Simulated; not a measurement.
## Energy of BN along a strain of the cell

System: BN (R3m, 2 atoms in the cell).
Method: DFT LDA+D3(BJ), scalar-relativistic, plane waves, PAW, no spin polarisation.

The 6 runs differ only in the geometry, by a strain of the cell at fixed fractional positions. Against run 4, the strain is εzz = η. The structure derives from a Materials Project entry.

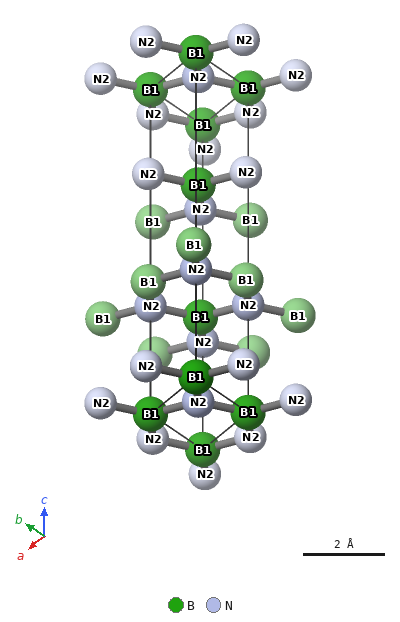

Figure 1. The structure of run 4 (ball-and-stick view of the cell 3 times as large as that of the calculation, set on its symmetry axes, seen at an oblique angle; neighbours outside the cell are drawn fainter; atoms are numbered from 1 in the order of the input).

### Input of run 4
```yaml
crystal:
  lattice:
    - [1.2164, 0.7022888674, 2.981567551]
    - [-1.2164, 0.7022888674, 2.981567551]
    - [0.0, -1.4045777349, 2.981567551]
  atoms:
    - { symbol: B, position: [3.84556e-05, 3.84556e-05, 3.84556e-05] }
    - { symbol: "N", position: [0.3323945444, 0.3323945444, 0.3323945444] }
basis:
  ecutwfc: 520.0
kpoints:
  mp_grid: { grid: [12, 12, 12] }
hamiltonian:
  xc: lda
  dispersion: d3bj
scf:
  occupations: { method: gaussian, width: 0.05 }
output:
  forces: true
  stress: true
  eigenvalues: true
```

Command:
```bash
dft run input.yaml --threads 1 --pin off --max-ram 2048MiB --backend cpu --events-out ev --progress --plain --runs-dir out
```

Lattice vectors (Å) and fractional positions of run 4:
```
   1.216400    0.702289    2.981568
  -1.216400    0.702289    2.981568
   0.000000   -1.404578    2.981568
B   0.000038  0.000038  0.000038
N   0.332395  0.332395  0.332395
```

Run 5 differs from it as follows:
```diff
-    - [1.2164, 0.7022888674, 2.981567551]
-    - [-1.2164, 0.7022888674, 2.981567551]
-    - [0.0, -1.4045777349, 2.981567551]
+    - [1.2164, 0.7022888674, 3.071]
+    - [-1.2164, 0.7022888674, 3.071]
+    - [0.0, -1.4045777349, 3.071]
```

### Results, with one run withheld

```csv
run,strain parameter η (%),"free energy per atom, from the lowest run given (meV)",pressure (GPa),gap on the mesh (eV)
1,−8.9998,18.96,24.04,3.53
2,−6.0002,7.42,21.74,3.65
3,−2.9996,1.60,19.96,3.78
4,0.0000,0.00,18.57,3.89
5,2.9995,?,?,?
6,6.0002,4.95,16.62,4.11
```

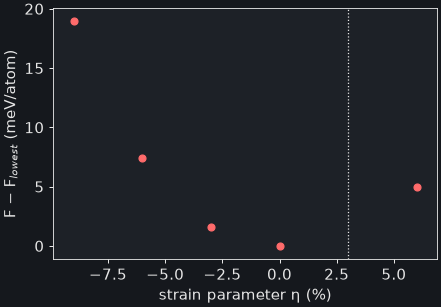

Figure 2. Free energy per atom of the runs given; the dotted line marks run 5.

What should run 5 give?

A cubic polynomial in the coordinate, fitted to the 5 runs given, misses them by at most 0.04 meV per atom. With x = η + 2.3999, it reads F = 0.94407 − 0.88648 x + 0.2277 x² − 0.0077881 x³ (meV per atom). At run 5 it gives 1.57 meV per atom, and the run itself gives 1.42. The fit has its minimum at η = −0.2065 %. The gap on the mesh goes, without turning, from 3.53 eV in run 1 to 4.11 eV in run 6; run 5 has 4.01 eV. These are gaps of this functional on this mesh, which can miss the band edges; they aren't the measured gap.

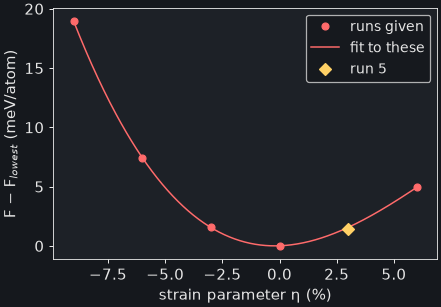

Figure 3. The fit and the withheld run.

### Output, shortened to warnings, some set-up lines, iterations and results (run 5)
```
Warning: the engine holds no damping parameters fitted to this dispersion correction and functional, so the run takes those fitted to pbe (hamiltonian.dispersion, under Limitations)
Basis set: ecut = 520 eV, 419 PW (Γ)
Symmetry: 6 space group operations
k-points: 189 of 1728 (time reversal used)
Initial density: superposition of atomic densities (neutral atoms: chi_scale 0, normalization atom), corrected by the library's trained network
[...]
SCF iter   1: F=—  HF=-526.615528 eV  |F-HF|=—  |Δ(HF+E_count)|=         —  Δρ=8.68e-3  dr2=1.06e-2  ethr=1.77e-3  ⟨swp⟩=4.2  Hψ=9906  notcnv=0
SCF iter   2: F=—  HF=-526.613090 eV  |F-HF|=—  |Δ(HF+E_count)|=   2.44e-3  Δρ=3.99e-3  dr2=9.61e-4  ethr=1.32e-4  ⟨swp⟩=2.3  Hψ=3864  notcnv=0
SCF iter   3: F=—  HF=-526.612821 eV  |F-HF|=—  |Δ(HF+E_count)|=   2.69e-4  Δρ=1.56e-3  dr2=1.50e-4  ethr=1.20e-5  ⟨swp⟩=2.7  Hψ=2426  notcnv=0
SCF iter   4: F=—  HF=-526.612790 eV  |F-HF|=—  |Δ(HF+E_count)|=   3.10e-5  Δρ=4.05e-4  dr2=1.07e-5  ethr=1.88e-6  ⟨swp⟩=1.0  Hψ=1532  notcnv=0
SCF iter   5: F=—  HF=-526.612788 eV  |F-HF|=—  |Δ(HF+E_count)|=   2.14e-6  Δρ=4.94e-5  dr2=1.72e-7  ethr=1.34e-7  ⟨swp⟩=1.3  Hψ=1736  notcnv=0
SCF iter   6: F=-526.612788 eV  HF=-526.612788 eV  |F-HF|=1.43e-9  |Δ(HF+E_count)|=   1.75e-9  Δρ=5.47e-6  dr2=2.28e-9  ethr=1.25e-9  ⟨swp⟩=5.0  Hψ=7420  notcnv=0
SCF 1 converged in 6 iterations: F = -526.612788 eV  dr2 = 2.28e-9
SCF converged after 6 iterations
Free energy (F): -526.612788 eV
Harris-Foulkes:  -526.612788 eV  (|F-HF|=1.43e-9)
Internal energy: -526.612788 eV  (E = F + TS)
E sigma→0 (E₀):  -526.612788 eV
Fermi energy:    7.892157 eV
--- Per-component energies (eV) ---
  E_band       = -11.255181
  E_kinetic    = 187.390932
  E_local      = -317.326363  (includes V_loc(G=0)·N_el)
  E_nonlocal   = 61.101672
  E_hartree    = 98.812462
  E_xc         = -92.190623
  E_vxc        = -115.001681  (∫ρ·V_xc dr)
  E_paw        = -192.381515  (= ΣΔE_a)
  E_vpaw       = -25.044286  (= ΣTr[D̂ρ^β])
  E_aug_tail   = 0.000006  (compensation charges beyond the density's cutoff)
  E_ewald      = -271.817153
  E_disp       = -0.328084  (pairwise vdW)
  E_core_change = 0.125878  (= ΣΔE_core)
  E_smearing   = -0.000000  (= −TS)
  E_closure    = 0.000000  (closes the sum)
  Σ components = -526.612788   (vs F -526.612788, Δ=0.00e0)
--- Forces (eV/Å), atoms counted from 1 ---
  atom   1  B      0.00000000     0.00000000    -0.03801768
  atom   2  N      0.00000000    -0.00000000     0.03811232
  max |Σ_I F_I| component: 9.46e-5 eV/Å
--- Stress (GPa, compression-positive) ---
       27.132073       0.000000       0.000000
        0.000000      27.132073       0.000000
        0.000000       0.000000      -1.822948
  P = ⅓ Tr σ = 17.4804 GPa (174.804 kbar)
```

Notes on the run: the dispersion correction has no parameters fitted for this combination and takes those fitted for PBE.

Timing: 6 timed runs behind this (LDA+D3(BJ) single point; inputs of 2 atoms) took 2.7 to 5.3 s of wall time each (median 3.2 s), on one thread of AMD EPYC 7R43 (Zen 3). The hosts were shared with other jobs. The program was a development build.
